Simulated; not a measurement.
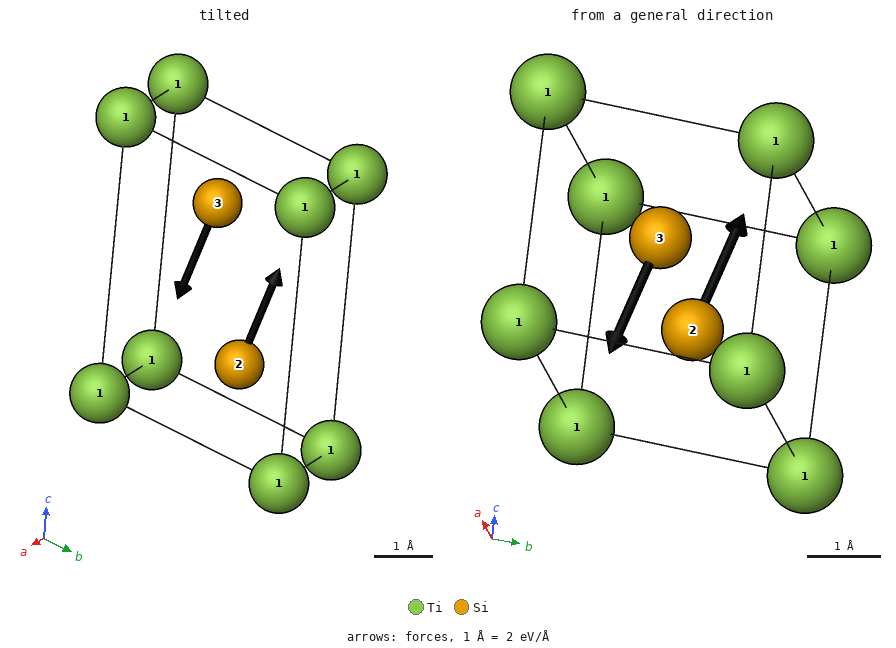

View slightly off an axis and from a general direction, drawn as a spheres-only model. The frame is the cell (the run's own, in a reduced setting); atoms at its boundary are shown with their periodic copies. The arrows are the computed forces on the atoms.

System: TiSi₂. The numbers come from DFT r2SCAN, scalar-relativistic, plane waves, PAW, using wavefunction cutoff 500 eV, k-points about 0.16 Å⁻¹ apart, Gaussian smearing of 0.1 eV, no spin polarisation.

Judging by the arrows, is the geometry relaxed?

No. The atoms still feel forces of up to about 3 eV/Å, far above a usual threshold of 0.01 to 0.03 eV/Å.

Name the atom under the greatest force.

Si2 and Si3, about 3 eV/Å.

The cell started as a structure listed in the Materials Project. The cell was then strained or its atoms displaced on purpose. A calculation with the program used it as input.

Run time: the r2SCAN single point behind this (3 atoms in its input) took 43 s (wall time) on one thread (processor not recorded). The program was a development build.
